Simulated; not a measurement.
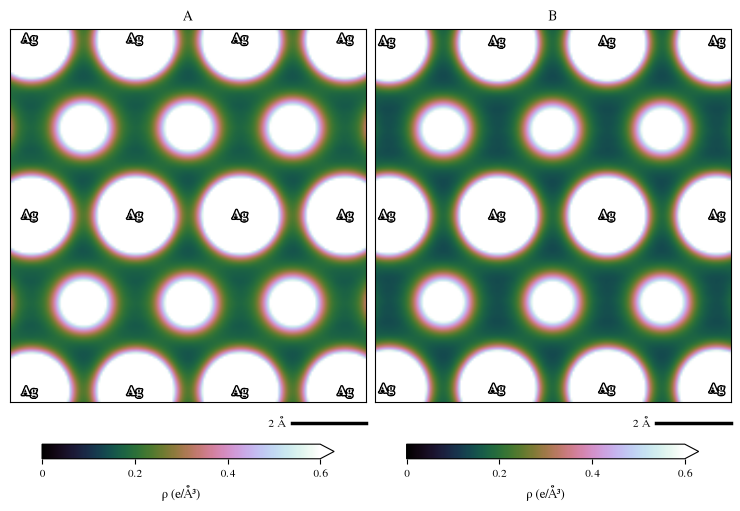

Ag. The valence charge density (pseudo) of two cells that differ in size and shape, on the (100) plane of each (indices in the axes of the calculation cell), at one length scale and on one colour scale: B has 17.7 Å³ an atom and A 16.4.

Space group P6₃/mmc.

These are results of an electronic-structure code, DFT PBEsol, scalar-relativistic, plane waves, PAW, not measurements.

Core electrons are frozen (PAW), and the valence fields are smoothed inside the atomic spheres.

The larger cell:

```
Ag
1.0
     2.95708    0.00000    0.00000
    -1.47854    2.56091    0.00000
     0.00000    0.00000    9.33806
Ag
4
Cartesian
  0.0000 1.7073 2.3345
  1.4786 0.8536 7.0035
  0.0000 0.0000 0.0000
  0.0000 0.0000 4.6690
```

The smaller cell: a = 2.828 Å, b = 2.828 Å, c = 9.478 Å, α = 90.00°, β = 90.00°, γ = 120.00°.

### What does the compression do to the bonding and the properties?

From the larger cell to the smaller, one Ag–Ag contact goes from 2.96 to 2.83 Å, and the density at its midpoint from 0.19 to 0.24 e/Å³; the pressure goes from −6 to 2.1 GPa.

Of two timed runs behind this (PBEsol single point; inputs of 4 atoms), the shorter needed 5.6 s of wall time and the longer 6 s, on 2 threads of Intel Xeon 6975P-C (Granite Rapids). The hosts were shared with other jobs. The program was a development build.
